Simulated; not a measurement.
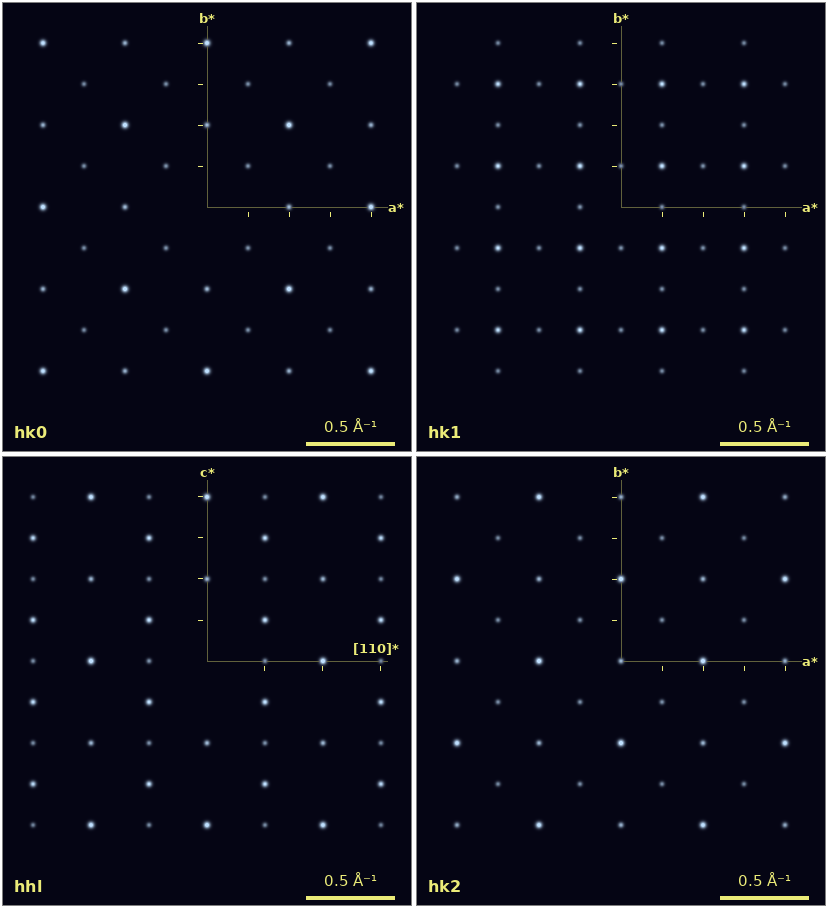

Simulated precession-type sections (neutrons; kinematic intensities, B = 0.5 Å²). The ticks mark integer indices of the conventional cell.

### What cell do the layers give?

a* = 0.235, b* = 0.235, c* = 0.235 Å⁻¹; the cell is cubic with a = 4.26 Å.

### Which reflection conditions do the layers show?

Reflections are present only under these conditions. hkl: no condition; hk0: h + k = 2n; hhl: no condition; h00: h = 2n. The lattice is primitive (P). Further gaps, such as 1 2 2, 2 1 2, 2 2 1, come from atoms on special positions, not from the group's general conditions.

### Which space groups fit?

The intensities have Laue symmetry m-3m (the hk0 layer shows 4mm, hk1 shows 4mm). With these conditions only Pn-3m (No. 224) fits. The compound is Cu2O. Structure: the input geometry of an electronic-structure calculation (not necessarily at equilibrium).

Timing: the run behind this (6 atoms in its input) took 4.1 s of wall time on 2 threads (processor not recorded). The program was a development build.
